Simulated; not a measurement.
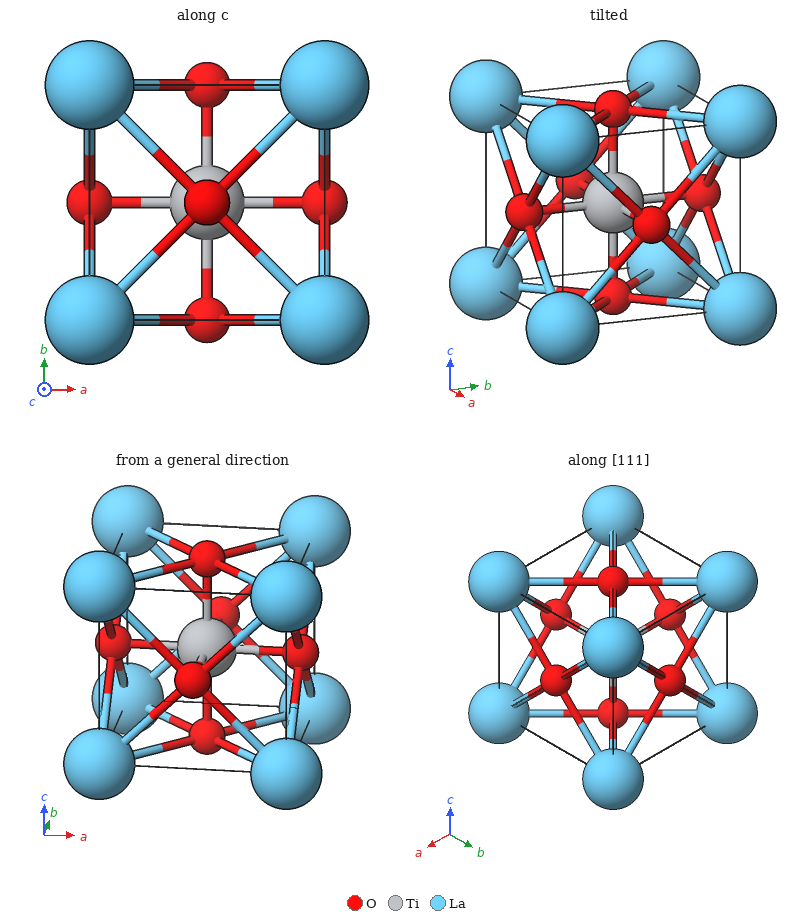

This ball-and-stick model is shown along the c axis, slightly off an axis, from a general direction and along [111]. One conventional unit cell is outlined, and atoms on its boundary appear in each equivalent place.

Size of the cell: a = 3.963 Å, b = 3.963 Å, c = 3.963 Å, α = 90.00°, β = 90.00°, γ = 90.00°.

Bond cut-offs: La–O up to 3.53 Å, O–Ti up to 2.50 Å (cut-off distances).

**Which compound is drawn?**

LaTiO₃. The cell holds 1 La, 1 Ti, 3 O, counting shared atoms by their share.

**Name the space group.**

Pm-3m (No. 221), with O on 3c, Ti on 1b and La on 1a.

**Give the prototype.**

Cubic perovskite.

**What extended units do the bonds make?**

The bonds build a three-dimensional framework.

About the cell: it is a structure as deposited in the Crystallography Open Database, scaled to 103.3 % of the listed volume, and it is unrelaxed. It was run through an electronic-structure code as a DFT input.

Run time: the run behind this (10 atoms in its input) took 2.1 min on 2 threads (processor not recorded). The program was a development build.
